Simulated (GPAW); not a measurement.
# ZrTiN2 (P4/mmm) in GPAW: further runs

The runs below take ZrTiN2 through relaxation of cell and atoms, with PBEsol.

Program: GPAW 26.7.0. These are calculated values, not measurements. Logs are shortened: lines on timing, memory, paths and dates and some standing lists are left out, and cuts for length are marked. The log counts tension as positive stress, the text compression.

## (1) The structure

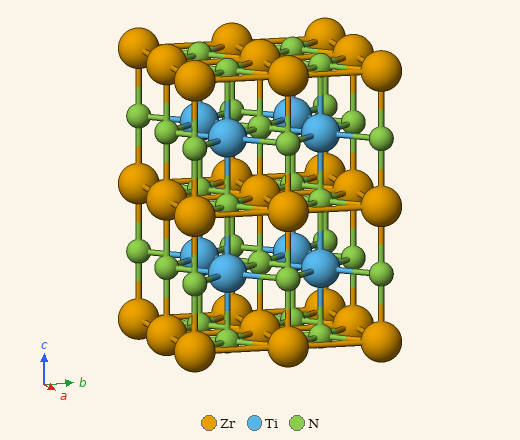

The structure, seen slightly off an axis (zirconium amber, titanium blue, nitrogen green).

The cell comes from a database or a generator and needn't be the stable form of this composition.

## (2) Relaxation of cell and atoms, PBEsol, target pressure 10 GPa, at which the enthalpy is minimised

File run.py:

```python
from ase import Atoms
from ase.filters import FrechetCellFilter
from ase.io import write
from ase.optimize import BFGS
from ase.units import GPa
from gpaw import GPAW, PW, setup_paths

setup_paths.insert(0, '.')

atoms = Atoms(['Zr', 'Ti', 'N', 'N'],
              cell=[[3.158743, 0.0, 0.0],
                    [0.0, 3.158743, 0.0],
                    [0.0, 0.0, 4.459663]],
              scaled_positions=[[0.0, 0.0, 0.0],
                                [0.5, 0.5, 0.5],
                                [0.5, 0.5, 0.0],
                                [0.0, 0.0, 0.5]],
              pbc=True)

calc = GPAW(mode=PW(800),
            xc='PBEsol',
            kpts={'size': (6, 6, 5), 'gamma': True},
            occupations={'name': 'fermi-dirac', 'width': 0.05},
            nbands=33,
            convergence={'density': 1e-05, 'forces': 0.0001},
            maxiter=150,
            txt='gpaw.txt')
atoms.calc = calc
opt = BFGS(FrechetCellFilter(atoms, scalar_pressure=10 * GPa), trajectory='relax.traj', logfile='-')
done = opt.run(fmax=0.02, steps=60)
calc.write('gs.gpw')
write('result.traj', atoms)
print('Converged:', done)
print('Cell:', atoms.cell.cellpar().round(4))
print('Volume:', round(atoms.get_volume(), 4))
print(atoms.get_scaled_positions().round(5))
```

Potentials or basis: PAW data sets generated in the run's folder for this functional, pw.

Run with:

```sh
$ gpaw-setup -f PBEsol N Ti Zr
$ OMP_NUM_THREADS=1 python run.py
```

gpaw.txt:

```text
__  _  _
 | _ |_)|_||  |
 |__||  | ||/\| - 26.7.0

Input parameters:
  mode=PW(ecut=800.0),
  convergence={'density': 1e-05, 'forces': 0.0001},
  kpts=MonkhorstPack(size=(6, 6, 5), gamma=True),
  maxiter=150,
  nbands=33,
  occupations=Occupations(name='fermi-dirac', width=0.05),
  xc=XC(name='PBEsol')

Diagonalizing LCAO Hamiltonian
Converting LCAO to pw mode
   .-------.
  /|       |
 * |       |
 | |  Ti   |
 | |       |
 N .-------.
 |/   N   /
 Zr------*

Atoms  # Å, Bohr magnetons
|   | symbol |        x |        y |        z |    initial magnetic moments |
|---|--------|----------|----------|----------|-----------------------------|
| 0 |     Zr | 0.000000 | 0.000000 | 0.000000 | ( 0.0000,  0.0000,  0.0000) |
| 1 |     Ti | 1.579371 | 1.579371 | 2.229831 | ( 0.0000,  0.0000,  0.0000) |
| 2 |      N | 1.579371 | 1.579371 | 0.000000 | ( 0.0000,  0.0000,  0.0000) |
| 3 |      N | 0.000000 | 0.000000 | 2.229831 | ( 0.0000,  0.0000,  0.0000) |

Unit cell  # Å
| periodic |        x |        y |        z |  lengths |    angles |
|----------|----------|----------|----------|----------|-----------|
|      yes | 3.158743 | 0.000000 | 0.000000 | 3.158743 | 90.000000 |
|      yes | 0.000000 | 3.158743 | 0.000000 | 3.158743 | 90.000000 |
|      yes | 0.000000 | 0.000000 | 4.459663 | 4.459663 | 90.000000 |

Number of symmetries: 16
Symmetry operations  # r_c * U_cc + t_c -> r_c
|    | kind |            matrix            |
|----|------|------------------------------|
|  0 |  E   |  1, 0, 0,  0, 1, 0,  0, 0, 1 |
|  1 |  σ   |  1, 0, 0,  0, 1, 0,  0, 0,-1 |
|  2 |  σ   |  1, 0, 0,  0,-1, 0,  0, 0, 1 |
|  3 |  C2  |  1, 0, 0,  0,-1, 0,  0, 0,-1 |
|  4 |  σ   |  0, 1, 0,  1, 0, 0,  0, 0, 1 |
|  5 |  C2  |  0, 1, 0,  1, 0, 0,  0, 0,-1 |
|  6 |  C4  |  0, 1, 0, -1, 0, 0,  0, 0, 1 |
|  7 |  S4  |  0, 1, 0, -1, 0, 0,  0, 0,-1 |
|  8 |  C4  |  0,-1, 0,  1, 0, 0,  0, 0, 1 |
[... 225 lines left out ...]
No gap
No difference between direct/indirect transitions

Stress tensor  # eV/Ang^3
|        x |        y |        z |
|----------|----------|----------|
| 0.062017 | 0.000000 | 0.000000 |
| 0.000000 | 0.062017 | 0.000000 |
| 0.000000 | 0.000000 | 0.086618 |

Forces  # eV/Ang
|       x |       y |       z |
|---------|---------|---------|
| 0.00000 | 0.00000 | 0.00000 |  # Zr   0
| 0.00000 | 0.00000 | 0.00000 |  # Ti   1
| 0.00000 | 0.00000 | 0.00000 |  # N    2
| 0.00000 | 0.00000 | 0.00000 |  # N    3

Interpolating wave functions to new cell
   .-------.
  /|       |
 * |       |
 | |  Ti   |
 N |       |
 | .-------.
 |/   N   /
 Zr------*

Atoms  # Å, Bohr magnetons
|   | symbol |        x |        y |        z |    initial magnetic moments |
|---|--------|----------|----------|----------|-----------------------------|
| 0 |     Zr | 0.000000 | 0.000000 | 0.000000 | ( 0.0000,  0.0000,  0.0000) |
| 1 |     Ti | 1.571583 | 1.571583 | 2.216668 | ( 0.0000,  0.0000,  0.0000) |
| 2 |      N | 1.571583 | 1.571583 | 0.000000 | ( 0.0000,  0.0000,  0.0000) |
| 3 |      N | 0.000000 | 0.000000 | 2.216668 | ( 0.0000,  0.0000,  0.0000) |

Unit cell  # Å
| periodic |        x |        y |        z |  lengths |    angles |
|----------|----------|----------|----------|----------|-----------|
|      yes | 3.143166 | 0.000000 | 0.000000 | 3.143166 | 90.000000 |
|      yes | 0.000000 | 3.143166 | 0.000000 | 3.143166 | 90.000000 |
|      yes | 0.000000 | 0.000000 | 4.433335 | 4.433335 | 90.000000 |

Number of symmetries: 16
Symmetry operations  # r_c * U_cc + t_c -> r_c
|    | kind |            matrix            |
|----|------|------------------------------|
|  0 |  E   |  1, 0, 0,  0, 1, 0,  0, 0, 1 |
|  1 |  σ   |  1, 0, 0,  0, 1, 0,  0, 0,-1 |
|  2 |  σ   |  1, 0, 0,  0,-1, 0,  0, 0, 1 |
|  3 |  C2  |  1, 0, 0,  0,-1, 0,  0, 0,-1 |
|  4 |  σ   |  0, 1, 0,  1, 0, 0,  0, 0, 1 |
|  5 |  C2  |  0, 1, 0,  1, 0, 0,  0, 0,-1 |
[... 254 lines left out ...]
| 0 |     Zr |  0.000000 |  0.000000 |  0.000000 | ( 0.0000,  0.0000,  0.0000) |
| 1 |     Ti |  1.538862 |  1.538862 |  2.160229 | ( 0.0000,  0.0000,  0.0000) |
| 2 |      N |  1.538862 |  1.538862 | -0.000000 | ( 0.0000,  0.0000,  0.0000) |
| 3 |      N | -0.000000 | -0.000000 |  2.160229 | ( 0.0000,  0.0000,  0.0000) |

Unit cell  # Å
| periodic |         x |        y |         z |  lengths |    angles |
|----------|-----------|----------|-----------|----------|-----------|
|      yes |  3.077724 | 0.000000 | -0.000000 | 3.077724 | 90.000000 |
|      yes | -0.000000 | 3.077724 | -0.000000 | 3.077724 | 90.000000 |
|      yes | -0.000000 | 0.000000 |  4.320457 | 4.320457 | 90.000000 |

Number of symmetries: 16
Symmetry operations  # r_c * U_cc + t_c -> r_c
|    | kind |            matrix            |
|----|------|------------------------------|
|  0 |  E   |  1, 0, 0,  0, 1, 0,  0, 0, 1 |
|  1 |  σ   |  1, 0, 0,  0, 1, 0,  0, 0,-1 |
|  2 |  σ   |  1, 0, 0,  0,-1, 0,  0, 0, 1 |
|  3 |  C2  |  1, 0, 0,  0,-1, 0,  0, 0,-1 |
|  4 |  σ   |  0, 1, 0,  1, 0, 0,  0, 0, 1 |
|  5 |  C2  |  0, 1, 0,  1, 0, 0,  0, 0,-1 |
|  6 |  C4  |  0, 1, 0, -1, 0, 0,  0, 0, 1 |
|  7 |  S4  |  0, 1, 0, -1, 0, 0,  0, 0,-1 |
|  8 |  C4  |  0,-1, 0,  1, 0, 0,  0, 0, 1 |
[... 244 lines left out ...]
            Ti
       N
            N
       Zr

Atoms  # Å, Bohr magnetons
|   | symbol |         x |        y |        z |    initial magnetic moments |
|---|--------|-----------|----------|----------|-----------------------------|
| 0 |     Zr |  0.000000 | 0.000000 | 0.000000 | ( 0.0000,  0.0000,  0.0000) |
| 1 |     Ti |  1.541927 | 1.541927 | 2.164694 | ( 0.0000,  0.0000,  0.0000) |
| 2 |      N |  1.541927 | 1.541927 | 0.000000 | ( 0.0000,  0.0000,  0.0000) |
| 3 |      N | -0.000000 | 0.000000 | 2.164694 | ( 0.0000,  0.0000,  0.0000) |

Unit cell  # Å
| periodic |         x |         y |        z |  lengths |    angles |
|----------|-----------|-----------|----------|----------|-----------|
|      yes |  3.083854 | -0.000000 | 0.000000 | 3.083854 | 90.000000 |
|      yes | -0.000000 |  3.083854 | 0.000000 | 3.083854 | 90.000000 |
|      yes | -0.000000 |  0.000000 | 4.329389 | 4.329389 | 90.000000 |

Number of symmetries: 16
Symmetry operations  # r_c * U_cc + t_c -> r_c
|    | kind |            matrix            |
|----|------|------------------------------|
|  0 |  E   |  1, 0, 0,  0, 1, 0,  0, 0, 1 |
|  1 |  σ   |  1, 0, 0,  0, 1, 0,  0, 0,-1 |
|  2 |  σ   |  1, 0, 0,  0,-1, 0,  0, 0, 1 |
|  3 |  C2  |  1, 0, 0,  0,-1, 0,  0, 0,-1 |
|  4 |  σ   |  0, 1, 0,  1, 0, 0,  0, 0, 1 |
|  5 |  C2  |  0, 1, 0,  1, 0, 0,  0, 0,-1 |
|  6 |  C4  |  0, 1, 0, -1, 0, 0,  0, 0, 1 |
|  7 |  S4  |  0, 1, 0, -1, 0, 0,  0, 0,-1 |
|  8 |  C4  |  0,-1, 0,  1, 0, 0,  0, 0, 1 |
[... 166 lines left out ...]
SCF iterations
|iter     | |      energy | eigst |  dens |force |
|---------|-|-------------|-------|-------|------|
|iter:   1| |  -39.880827 | -2.01 |       |      |
|iter:   2| |  -39.880363 | -4.41 | -2.48 |      |
|iter:   3| |  -39.878699c| -4.07 | -2.52 |      |
|iter:   4| |  -39.878759c| -4.83 | -3.07 |      |
|iter:   5| |  -39.878540c| -5.52 | -3.11 |      |
|iter:   6| |  -39.878558c| -6.62 | -3.77 |      |
|iter:   7| |  -39.878560c| -7.01 | -4.13 |      |
|iter:   8| |  -39.878561c| -8.06c| -4.62 |      |
|iter:   9| |  -39.878561c| -9.06c| -5.00 |      |
|iter:  10| |  -39.878561c| -8.82c| -5.59c|      |
|iter:  11| |  -39.878561c|-10.06c| -6.10c|-28.38c|

Converged in 11 steps
Energy contributions relative to reference atoms: (reference = -123987.538708)

Energy contributions:
  Kinetic:          43.372305
  Coulomb:         -43.762097
  Zero:              0.503324
  External:          0.000000
  Xc:              -39.986562
  Entropy:          -0.011061
  Spinorbit:         0.000000
  ----------------------------
  Free energy:     -39.884092
  Extrapolated:    -39.878561
[... 48 lines left out ...]
            Ti
       N
            N
       Zr

Atoms  # Å, Bohr magnetons
|   | symbol |         x |         y |         z |    initial magnetic moments |
|---|--------|-----------|-----------|-----------|-----------------------------|
| 0 |     Zr |  0.000000 |  0.000000 |  0.000000 | ( 0.0000,  0.0000,  0.0000) |
| 1 |     Ti |  1.541983 |  1.541983 |  2.164078 | ( 0.0000,  0.0000,  0.0000) |
| 2 |      N |  1.541983 |  1.541983 | -0.000000 | ( 0.0000,  0.0000,  0.0000) |
| 3 |      N | -0.000000 | -0.000000 |  2.164078 | ( 0.0000,  0.0000,  0.0000) |

Unit cell  # Å
| periodic |         x |         y |         z |  lengths |    angles |
|----------|-----------|-----------|-----------|----------|-----------|
|      yes |  3.083967 |  0.000000 | -0.000000 | 3.083967 | 90.000000 |
|      yes | -0.000000 |  3.083967 | -0.000000 | 3.083967 | 90.000000 |
|      yes | -0.000000 | -0.000000 |  4.328156 | 4.328156 | 90.000000 |

Number of symmetries: 16
Symmetry operations  # r_c * U_cc + t_c -> r_c
|    | kind |            matrix            |
|----|------|------------------------------|
|  0 |  E   |  1, 0, 0,  0, 1, 0,  0, 0, 1 |
|  1 |  σ   |  1, 0, 0,  0, 1, 0,  0, 0,-1 |
|  2 |  σ   |  1, 0, 0,  0,-1, 0,  0, 0, 1 |
|  3 |  C2  |  1, 0, 0,  0,-1, 0,  0, 0,-1 |
|  4 |  σ   |  0, 1, 0,  1, 0, 0,  0, 0, 1 |
|  5 |  C2  |  0, 1, 0,  1, 0, 0,  0, 0,-1 |
|  6 |  C4  |  0, 1, 0, -1, 0, 0,  0, 0, 1 |
|  7 |  S4  |  0, 1, 0, -1, 0, 0,  0, 0,-1 |
|  8 |  C4  |  0,-1, 0,  1, 0, 0,  0, 0, 1 |
[... 241 lines left out ...]
            Ti
       N
            N
       Zr

Atoms  # Å, Bohr magnetons
|   | symbol |         x |        y |         z |    initial magnetic moments |
|---|--------|-----------|----------|-----------|-----------------------------|
| 0 |     Zr |  0.000000 | 0.000000 |  0.000000 | ( 0.0000,  0.0000,  0.0000) |
| 1 |     Ti |  1.542805 | 1.542805 |  2.161389 | ( 0.0000,  0.0000,  0.0000) |
| 2 |      N |  1.542805 | 1.542805 | -0.000000 | ( 0.0000,  0.0000,  0.0000) |
| 3 |      N | -0.000000 | 0.000000 |  2.161389 | ( 0.0000,  0.0000,  0.0000) |

Unit cell  # Å
| periodic |         x |        y |         z |  lengths |    angles |
|----------|-----------|----------|-----------|----------|-----------|
|      yes |  3.085610 | 0.000000 |  0.000000 | 3.085610 | 90.000000 |
|      yes | -0.000000 | 3.085610 | -0.000000 | 3.085610 | 90.000000 |
|      yes | -0.000000 | 0.000000 |  4.322778 | 4.322778 | 90.000000 |

Number of symmetries: 16
Symmetry operations  # r_c * U_cc + t_c -> r_c
|    | kind |            matrix            |
|----|------|------------------------------|
|  0 |  E   |  1, 0, 0,  0, 1, 0,  0, 0, 1 |
|  1 |  σ   |  1, 0, 0,  0, 1, 0,  0, 0,-1 |
|  2 |  σ   |  1, 0, 0,  0,-1, 0,  0, 0, 1 |
|  3 |  C2  |  1, 0, 0,  0,-1, 0,  0, 0,-1 |
|  4 |  σ   |  0, 1, 0,  1, 0, 0,  0, 0, 1 |
|  5 |  C2  |  0, 1, 0,  1, 0, 0,  0, 0,-1 |
|  6 |  C4  |  0, 1, 0, -1, 0, 0,  0, 0, 1 |
|  7 |  S4  |  0, 1, 0, -1, 0, 0,  0, 0,-1 |
|  8 |  C4  |  0,-1, 0,  1, 0, 0,  0, 0, 1 |
[... 231 lines left out ...]
Forces  # eV/Ang
|        x |        y |       z |
|----------|----------|---------|
|  0.00000 |  0.00000 | 0.00000 |  # Zr   0
|  0.00000 |  0.00000 | 0.00000 |  # Ti   1
| -0.00000 |  0.00000 | 0.00000 |  # N    2
| -0.00000 | -0.00000 | 0.00000 |  # N    3

# Writing to gs.gpw (mode='')
```

Wall time 4.6 min (1 thread of Arm Neoverse V1, shared host); peak memory 0.31 GiB.

Results:

```
Free energy                                            : -39.8831 eV
Relaxed volume                                         : 10.29 Å³/atom
Relaxed cell                                           : a = 3.086 Å, b = 3.086 Å, c = 4.323 Å, α = 90.00°, β = 90.00°, γ = 90.00°
Space group after relaxing                             : P4/mmm (No. 123)
Energy change on relaxing (the enthalpy is what falls) : -3.7 meV/atom
Ionic steps                                            : 6
Pressure after relaxing                                : 10.1 GPa
Band gap on the k mesh                                 : none (metal or under the smearing width)
```

Step by step:
```csv
step,energy change (eV),largest force (eV/Å),pressure (GPa),volume (Å³)
1,0.0000,0.0000,-11.25,44.50
2,-0.0386,0.0000,-7.49,43.80
3,0.0024,0.0000,11.90,40.93
4,-0.0158,0.0000,9.94,41.17
5,-0.0153,0.0000,10.01,41.16
6,-0.0150,0.0000,10.07,41.16
```

Final structure:
```xyz
4
Lattice="3.0856 0.0000 0.0000 0.0000 3.0856 0.0000 0.0000 0.0000 4.3228" Properties=species:S:1:pos:R:3 pbc="T T T"
Zr    0.0000    0.0000    0.0000
Ti    1.5428    1.5428    2.1614
N     1.5428    1.5428    0.0000
N     0.0000    0.0000    2.1614
```

Levels at points of the mesh, in eV from the Fermi level:
```tsv
k point	band 14	band 15	band 16	band 17	band 18	band 19	band 20	band 21
(0.00, 0.00, 0.00)	-3.22	-2.46	-2.46	-2.31	-0.62	-0.62	-0.53	0.66
(0.50, 0.00, 0.00)	-5.62	-5.08	-4.14	0.62	1.17	1.47	2.47	2.48
(0.50, 0.50, 0.00)	-3.46	-3.46	-3.03	-3.03	-2.56	1.66	2.07	2.25
```

Caveat: later steps reuse the first step's grids. Zero-point motion and thermal expansion aren't in these numbers.

## (3) Relaxation of cell and atoms, PBEsol, target pressure 20 GPa, at which the enthalpy is minimised

Edit run.py of step 2 so:

```diff
@@ -28,3 +28,3 @@
 atoms.calc = calc
-opt = BFGS(FrechetCellFilter(atoms, scalar_pressure=10 * GPa), trajectory='relax.traj', logfile='-')
+opt = BFGS(FrechetCellFilter(atoms, scalar_pressure=20 * GPa), trajectory='relax.traj', logfile='-')
 done = opt.run(fmax=0.02, steps=60)
```

Potentials or basis: PAW data sets generated in the run's folder for this functional, pw.

Run with:

```sh
$ gpaw-setup -f PBEsol N Ti Zr
$ OMP_NUM_THREADS=1 python run.py
```

Run time: 4.5 min. Hardware: 1 thread of Arm Neoverse V1, shared host; peak memory 0.35 GiB.

The run converged. Its results:

| Quantity | Value |
| --- | --- |
| Free energy | -39.7642 eV |
| Relaxed volume | 9.99 Å³/atom |
| Relaxed cell | a = 3.055 Å, b = 3.055 Å, c = 4.282 Å, α = 90.00°, β = 90.00°, γ = 90.00° |
| Space group after relaxing | P4/mmm (No. 123) |
| Energy change on relaxing (the enthalpy is what falls) | +25.9 meV/atom |
| Ionic steps | 7 |
| Pressure after relaxing | 20.2 GPa |
| Band gap on the k mesh | none (metal or under the smearing width) |

Stress tensor (GPa, compression positive):
```
20.21  0.00  0.00
 0.00 20.21  0.00
 0.00  0.00 20.06
```

Step by step:
| step | energy change (eV) | largest force (eV/Å) | pressure (GPa) | volume (Å³) |
| --- | --- | --- | --- | --- |
| 1 | 0.0000 | 0.0000 | -11.25 | 44.50 |
| 2 | -0.0501 | 0.0000 | -5.64 | 43.47 |
| 3 | 0.1590 | 0.0000 | 23.73 | 39.57 |
| 4 | 0.0982 | 0.0000 | 19.73 | 40.00 |
| 5 | 0.1020 | 0.0000 | 20.01 | 39.97 |
| 6 | 0.1045 | 0.0000 | 20.19 | 39.95 |
| 7 | 0.1038 | 0.0000 | 20.16 | 39.96 |

Final structure:
```xyz
4
Lattice="3.0547 0.0000 0.0000 0.0000 3.0547 0.0000 0.0000 0.0000 4.2820" Properties=species:S:1:pos:R:3 pbc="T T T"
Zr    0.0000    0.0000    0.0000
Ti    1.5273    1.5273    2.1410
N     1.5273    1.5273    0.0000
N     0.0000    0.0000    2.1410
```

Levels at points of the mesh, in eV from the Fermi level:
```tsv
k point	band 15	band 16	band 17	band 18	band 19	band 20
(0.00, 0.00, 0.00)	-2.50	-2.50	-2.34	-0.65	-0.65	-0.55
(0.50, 0.00, 0.00)	-5.23	-4.18	0.65	1.22	1.55	2.57
(0.50, 0.50, 0.00)	-3.60	-3.02	-3.02	-2.55	1.74	2.17
```

Caveat: later steps reuse the first step's grids. Zero-point motion and thermal expansion aren't in these numbers.

(Part 1 of 2 ends here.)
